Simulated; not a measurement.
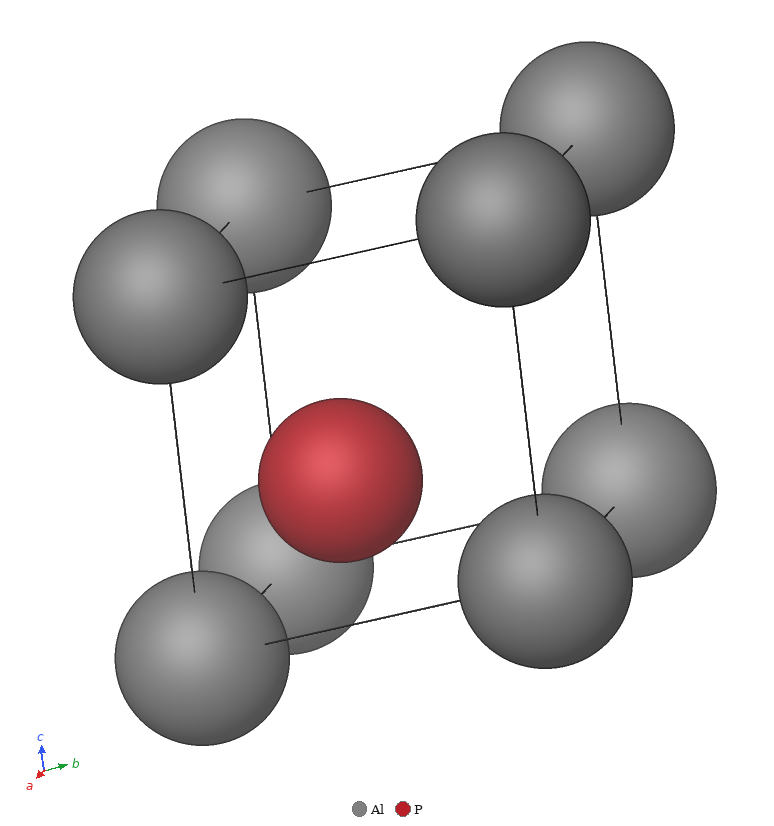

View slightly off an axis, drawn as a spheres-only model. The parallelepiped is the simulation cell.

```xyz
2
Lattice="0.0000 2.7517 2.7517 2.7517 0.0000 2.7517 2.7517 2.7517 0.0000" Properties=species:S:1:pos:R:3 pbc="T T T"
Al    0.0000    0.0000    0.0000
P     1.3758    1.3758    1.3758
```

Level of theory and settings: DFT, PAW plane waves, PBE, a basis cut at 420 eV, the zone sampled with 8×8×8 points, Fermi-Dirac smearing of 0.1 eV, no spin polarisation.

> How charged are the atoms, by the Bader scheme?

Al +2.09 e; P -2.09 e.

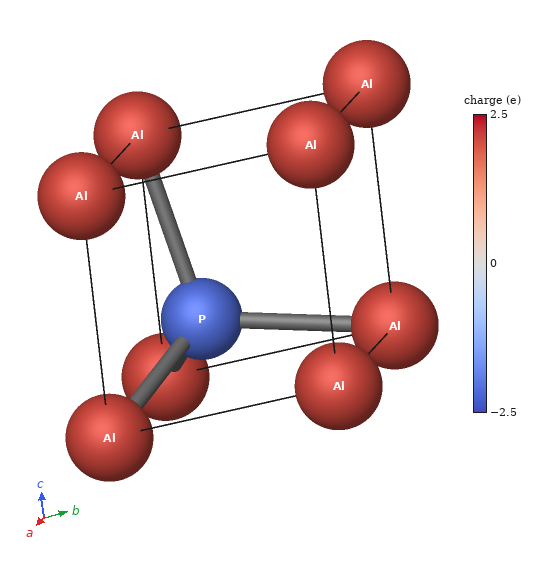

The atoms coloured by those charges.

Where the cell comes from: a structure as deposited in the Crystallography Open Database, scaled to 104.7 % of the listed volume. No relaxation was applied. It went into a calculation with the program.

The run behind this (2 atoms in its input) took 17 s of wall time on one thread (processor not recorded). The program was a development build.
